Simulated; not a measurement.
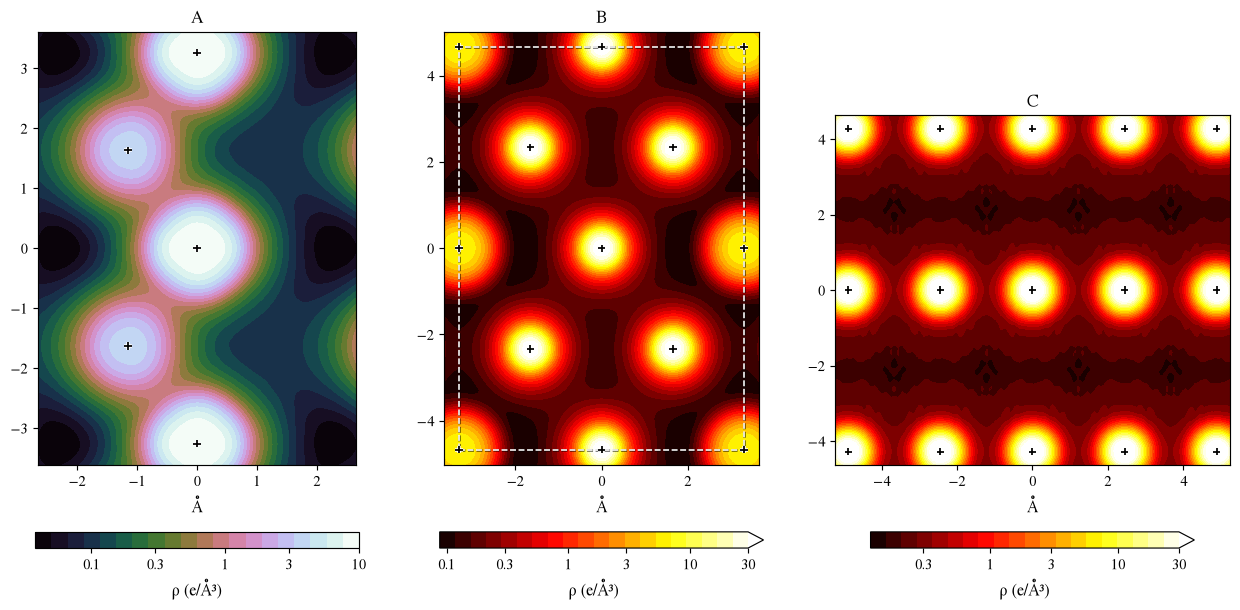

The valence electron density of 3 systems, each on a plane through atoms (crosses mark nuclei in the plane).

The calculation used DFT r2SCAN, scalar-relativistic, plane waves, PAW.

System 1: RuN, the (110) plane of the conventional cell. Space group F-43m; a structure from a database of computed crystals, not necessarily the ambient phase; changed on purpose from its base cell (volume × 1.06); computed pressure about −14 GPa in this cell; computed without spin polarisation.

```yaml
crystal:
  lattice:
    - [4.61424, 0.00000, 0.00000]
    - [0.00000, 0.00000, -4.61424]
    - [0.00000, 4.61424, 0.00000]
  atoms:
    - { symbol: Ru, position: [0.50000, 0.50000, 0.00000] }
    - { symbol: Ru, position: [0.00000, 0.50000, 0.50000] }
    - { symbol: Ru, position: [0.00000, 0.00000, 0.00000] }
    - { symbol: Ru, position: [0.50000, 0.00000, 0.50000] }
    - { symbol: N, position: [0.75000, 0.75000, 0.25000] }
    - { symbol: N, position: [0.25000, 0.75000, 0.75000] }
    - { symbol: N, position: [0.25000, 0.25000, 0.25000] }
    - { symbol: N, position: [0.75000, 0.25000, 0.75000] }
```

System 2: Al$_{2}$Cu, the (110) plane of the conventional cell. Space group I4/mcm; computed pressure about −4 GPa in this cell; computed without spin polarisation.

```
Al Cu
1.0
     6.05238    0.00000    0.00000
     0.00000    6.05238    0.00000
     0.00000    0.00000    4.88323
Al Cu
8 4
Direct
  0.65872 0.15872 0.00000
  0.15872 0.65872 0.50000
  0.34128 0.15872 0.50000
  0.84128 0.65872 0.00000
  0.34128 0.84128 0.00000
  0.84128 0.34128 0.50000
  0.15872 0.34128 0.00000
  0.65872 0.84128 0.50000
  0.00000 0.00000 0.75000
  0.50000 0.50000 0.25000
  0.00000 0.00000 0.25000
  0.50000 0.50000 0.75000
```

System 3: CaZn$_{3}$, the (011) plane of the conventional cell. Space group Fm-3m; a structure from a database of computed crystals, not necessarily the ambient phase.

```
CELL_PARAMETERS angstrom
6.60771 0.00000 0.00000
0.00000 6.60771 0.00000
0.00000 0.00000 6.60771
ATOMIC_POSITIONS crystal
Ca 0.50000 0.00000 0.00000
Ca 0.00000 0.50000 0.00000
Ca 0.00000 0.00000 0.50000
Ca 0.50000 0.50000 0.50000
Zn 0.00000 0.00000 0.00000
Zn 0.50000 0.50000 0.00000
Zn 0.50000 0.00000 0.50000
Zn 0.00000 0.50000 0.50000
Zn 0.25000 0.25000 0.25000
Zn 0.75000 0.75000 0.25000
Zn 0.75000 0.25000 0.75000
Zn 0.25000 0.75000 0.75000
Zn 0.75000 0.25000 0.25000
Zn 0.25000 0.75000 0.25000
Zn 0.25000 0.25000 0.75000
Zn 0.75000 0.75000 0.75000
```

Match each panel to its system.

Panel A is system 1, RuN: the plane holds Ru and N. Ru–N (2.00 Å): ρ is about 0.94 e/Å³ halfway. Panel B is system 3, CaZn$_{3}$: the plane holds Ca and Zn. Zn–Zn (2.86 Å): ρ at the midpoint is about 0.19 e/Å³. Panel C is system 2, Al$_{2}$Cu: the plane holds Cu. Cu–Cu (2.44 Å): ρ is about 0.34 e/Å³ halfway.

Wall times: r2SCAN single point (2 runs, 2 to 6 atoms), 13 s to 2.8 min each; r2SCAN cell relaxation (4 atoms), 1.9 min. They ran on one thread of Arm Neoverse V2. Launch command: `dft run input.yaml --threads 1 --pin off --max-ram 2560MiB --backend cpu --events-out ev --progress --plain --runs-dir out`. This isn't a like-for-like benchmark. The hosts were shared, and the program was a development build.
